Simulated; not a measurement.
# Calculations on SiC$_{35}$

**1. Relaxation**

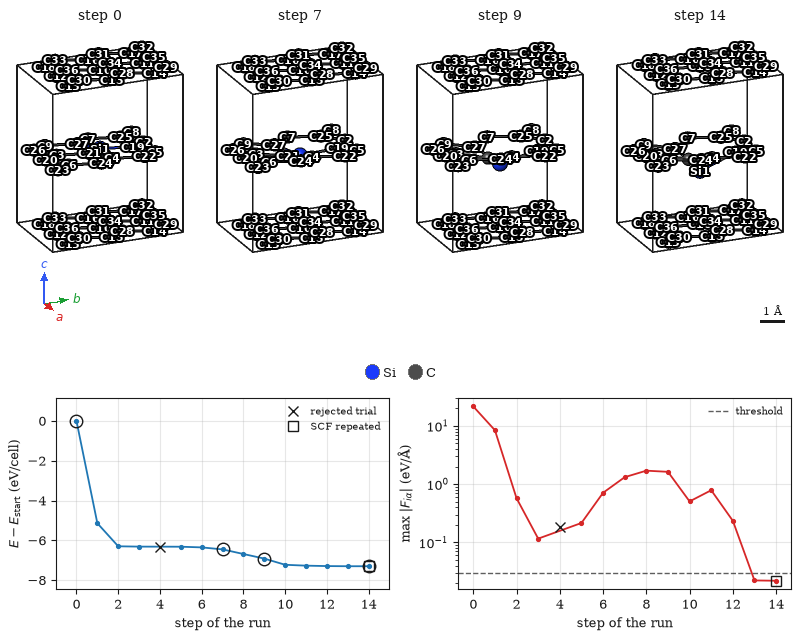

Frames of a relaxation of a defect cell of composition SiC35, marked on the history of the run. A ball-and-stick model of the cell of the calculation (origin shifted), seen slightly off an axis.

The calculation used DFT, PBE, plane-wave PAW, default files, scalar-relativistic. Settings: plane-wave cutoff 420 eV; k-point mesh 3 × 3 × 3; occupations fermi dirac; smearing width 0.01 eV; no spin polarisation; atoms relaxed in a fixed cell; force threshold 0.03 eV/Å; at most 40 steps.

Describe the path.

The atom that moves furthest is Si1 (0.95 Å along −c). Largest moves by element: Si 0.95 Å, C 0.28 Å. The cell doesn't change. Among the contacts that change: Si1–C10 3.395 → 2.287 Å, Si1–C19 1.426 → 1.745 Å, C2–C19 1.426 → 1.399 Å, C2–C20 1.426 → 1.406 Å. Bond angles that change, for instance: C19–Si1–C21 119.9° → 102.7°, C3–C21–C4 119.9° → 125.5°, C21–C4–C24 119.9° → 115.8°. The energy falls by 7.293 eV per cell of the calculation in 12 accepted moves (14 points after the start). The largest force component goes from 22 to 0.022 eV/Å. The line search rejected the trial step at point 4 of the run, counted from 0. 1 step only repeated the SCF at the same geometry. Cost: 4.2 min on 1 thread of Arm Neoverse V2, on a shared host, peak memory 0.66 GiB. From step 0 to 7: Si1 moves most (0.29 Å), energy −6.448 eV per cell of the calculation. From step 7 to 9: Si1 moves most (0.35 Å), energy −0.462 eV per cell of the calculation. From step 9 to 14: Si1 moves most (0.31 Å), energy −0.383 eV per cell of the calculation.

Limits of the set-up: the periodic images lie only 6.8 Å apart, so the values are limited by the cell's size.

**2. Relaxation**

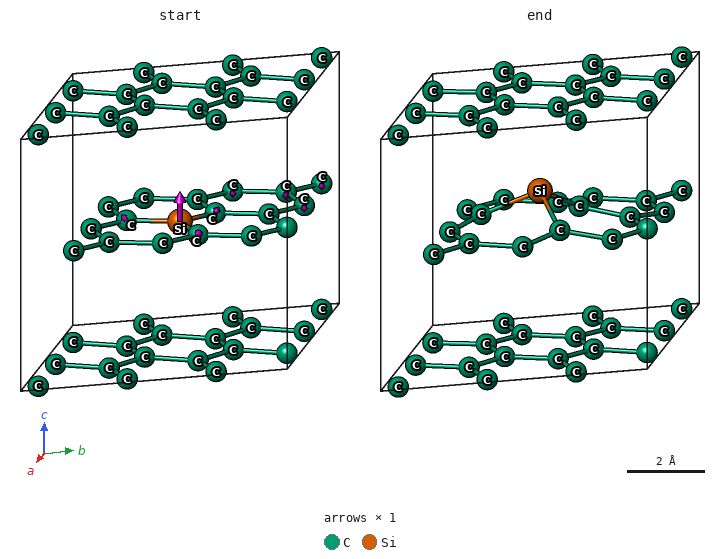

The structure of a defect cell of composition SiC₃₅ before (left) and after (right) a relaxation, at one scale. The purple arrows give the displacements, at their true length.

The picture is a ball-and-stick view of the cell of the calculation (origin shifted), seen slightly off an axis.

The calculation used DFT, PBE, plane-wave PAW, default files, scalar-relativistic. (plane-wave cutoff 420 eV; k-point mesh 3 × 3 × 3; occupations fermi dirac; smearing width 0.01 eV; no spin polarisation; atoms relaxed in a fixed cell; force threshold 0.03 eV/Å; at most 40 steps)

Question: Summarise the run.

Answer: The largest move is that of the Si atom, 0.83 Å along +c. Largest moves by element: Si 0.83 Å, C 0.23 Å. The cell stays as it was. Among the contacts that change: C–Si 1.426 → 1.726 Å, C–C 1.426 → 1.402 Å, C–C 1.426 → 1.435 Å. Bond angles that change, for instance: C–Si–C 119.9° → 104.3°, C–C–C 119.9° → 126.2°, C–C–C 119.9° → 115.6°. Over 9 geometry steps the energy falls by 6.980 eV per cell of the calculation. The largest force component goes from 22 to 0.019 eV/Å. The run took 3.9 min on 1 thread of Arm Neoverse V2 (shared host), peak memory 0.71 GiB.

Limits of the set-up: the periodic images lie only 6.8 Å apart, so the values are limited by the cell's size.

**3. Defect**

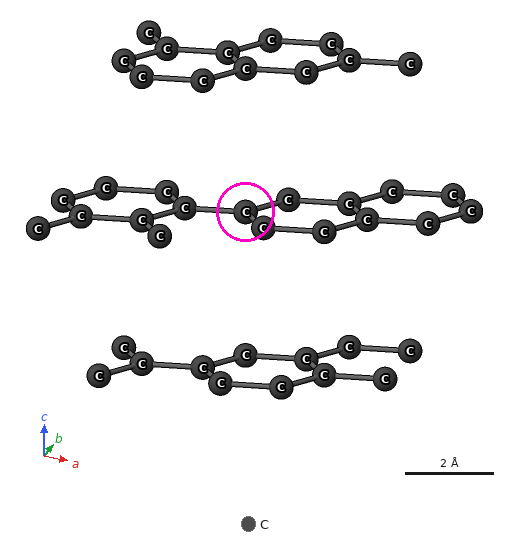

Perfect C. The picture is a ball-and-stick view of the atoms within 5.4 Å of one point, in a slice 4.2 Å thick across the line of sight, seen slightly off an axis.

All numbers below come from DFT, PBE, plane-wave PAW, default files, scalar-relativistic. (plane-wave cutoff 420 eV; k-point mesh 3 × 3 × 3; occupations fermi dirac; smearing width 0.01 eV; no spin polarisation) The axes drawn are those of the host's conventional cell.

A carbon atom is replaced by silicon at the ringed place, in charge state 0. The supercell has 36 sites, and the atoms are relaxed at the host's cell.

Predict the relaxed surroundings of the defect.

Answer. In the host the C atom has 3 C at 1.43 Å; the Si atom ends with 3 C at 1.74 Å. Of the host's atoms, a carbon atom moves furthest from its site, by 0.29 Å. The Si atom itself moves about 1.00 Å from where it was put, the exact value depending on how a shift of the host is counted.

The relaxed defect, seen from the same direction:

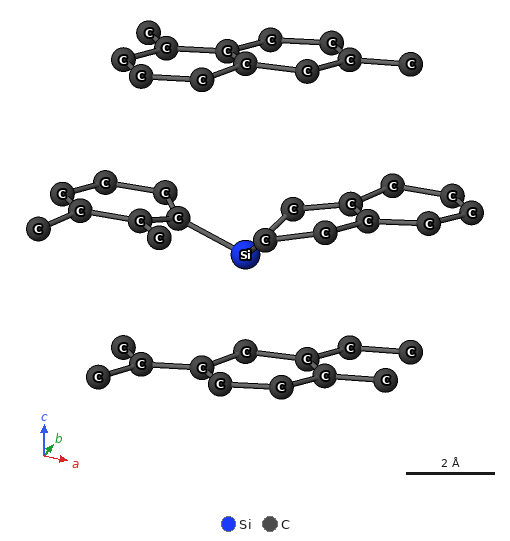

Limits of the set-up: the periodic images lie only 6.8 Å apart, so the values are limited by the cell's size.
